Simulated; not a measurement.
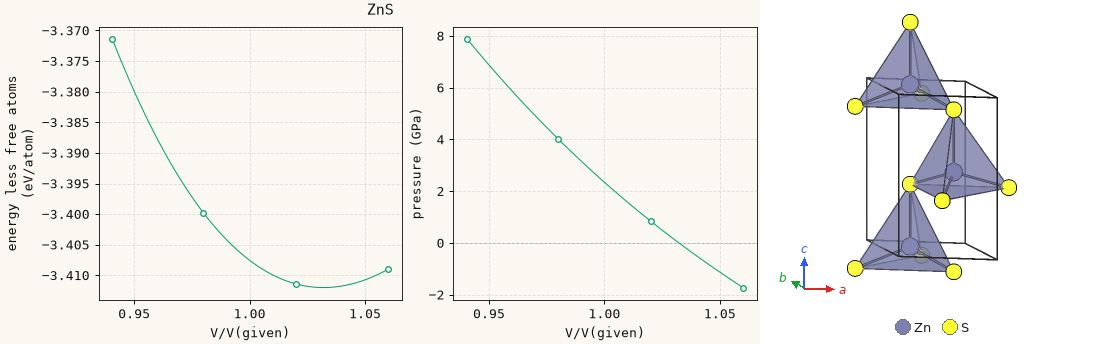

The picture above shows the energy less free atoms and pressure against V/V(given) for ZnS, space group P6_3mc (No. 186). The conventional cell is drawn beside the plot.

Starting cell:
```
Zn S
1.0
     3.81100    0.00000    0.00000
    -1.90550    3.30040    0.00000
     0.00000    0.00000    6.23400
Zn S
2 2
Direct
  0.33333 0.66667 0.00000
  0.66667 0.33333 0.50000
  0.33333 0.66667 0.38500
  0.66667 0.33333 0.88500
```

How it was computed, with an electronic-structure code: periodic Kohn-Sham DFT of a crystal at fixed atoms, scaled to the stated factor times the given cell; pressure positive in compression, energy less spherical unpolarised free atoms. Level: PBE.

| setting | value |
| --- | --- |
| method | all-electron LAPW |
| relativity | scalar |
| k mesh | 8×8×5 |
| occupations | Fermi–Dirac |
| smearing width | 0.03 eV |
| basis error target | 1 (meV/atom) |
| nucleus | Gaussian |

V(given) is 19.60 Å³/atom.

### Where does the curve of the energy less free atoms have its lowest point?

The lowest computed point is at V/V(given) 1.020 (−3.4114 eV/atom).

### Read off the course of the pressure.

It falls from 7.878 GPa at V/V(given) 0.941 to −1.723 GPa at 1.060, and changes sign near 1.033.

Caveats: the atomic fractions, and in a volume scan the shape, are frozen while scaling, which makes layered, chain and framework solids too stiff.

Run times: 4 timed runs behind this (inputs of 4 atoms) took 33 to 48 s of wall time each, on one thread of Intel Xeon. Launch command: `dft run input.yaml --threads 1 --pin off --max-ram 4096MiB --backend cpu --events-out ev --progress --plain --runs-dir out`. The hosts were shared with other jobs. The program was a development build.
